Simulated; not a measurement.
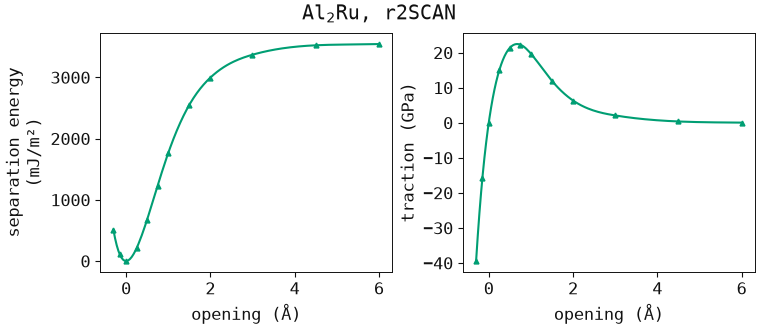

The plot gives the computed separation energy and traction against opening for Al₂Ru, space group I4/mmm (No. 139).

The given structure:
```yaml
crystal:
  lattice:
    - [-3.12182, 0.00000, 0.00000]
    - [0.00000, -3.12182, 0.00000]
    - [0.00000, 0.00000, 16.88997]
  atoms:
    - { symbol: Al, position: [0.00000, 0.00000, 0.20455] }
    - { symbol: Al, position: [0.50000, 0.50000, 0.95455] }
    - { symbol: Al, position: [0.00000, 0.00000, 0.70455] }
    - { symbol: Al, position: [0.50000, 0.50000, 0.45455] }
    - { symbol: Al, position: [0.50000, 0.50000, 0.29545] }
    - { symbol: Al, position: [0.00000, 0.00000, 0.04545] }
    - { symbol: Al, position: [0.50000, 0.50000, 0.79545] }
    - { symbol: Al, position: [0.00000, 0.00000, 0.54545] }
    - { symbol: Ru, position: [0.00000, 0.00000, 0.37500] }
    - { symbol: Ru, position: [0.50000, 0.50000, 0.12500] }
    - { symbol: Ru, position: [0.00000, 0.00000, 0.87500] }
    - { symbol: Ru, position: [0.50000, 0.50000, 0.62500] }
```

How it was computed, with an electronic-structure code: rigid opening of a crystal across a plane by lengthening cell vector c along the normal, one cut a cell, unrelaxed, by plane-wave density functional theory with PAW datasets, free energies less that of the undisturbed cell; scalar-relativistic. Level: r2SCAN, no spin polarisation.

wave cutoff 500 eV; k mesh 15×15×3; occupations Gaussian; smearing width 0.15 eV; k shift (0, 0, 0) (mesh steps); start relaxed; height of the cut 0 (fraction of cell vector c).

What work of separation does the curve reach?

The energy levels off at about 3540 mJ/m², the work of separating the two rigid halves, or 1770 mJ/m² for each new face on average.

Is the given structure stable along this path?

Yes: the energy rises on both sides of the starting structure, which is therefore a minimum along this path.

The computed values:

```
opening (Å)  separation energy (mJ/m²)  traction (GPa)
      -0.30                      510.6          -39.46
      -0.15                      109.6          -15.68
       0.00                        0.0           -0.02
       0.25                      209.7           14.96
       0.50                      677.4           21.36
       0.75                     1232.2           22.27
       1.00                     1761.8           19.70
       1.50                     2549.3           11.95
       2.00                     2995.1            6.34
       3.00                     3369.3            2.08
       4.50                     3523.3            0.36
       6.00                     3543.5            0.03
```

Cost: 12 of the runs behind this (r2SCAN single point; inputs of 12 atoms) took 24 to 43 s of wall time each (median 33 s), on 2 threads of virtual AMD Turin (Zen 5). Launch command: `dft run input.yaml --threads 2 --pin off --max-ram 5120MiB --backend cpu --events-out ev --progress --plain --runs-dir out`. The hosts were shared, so the times are rough. The program was a development build.
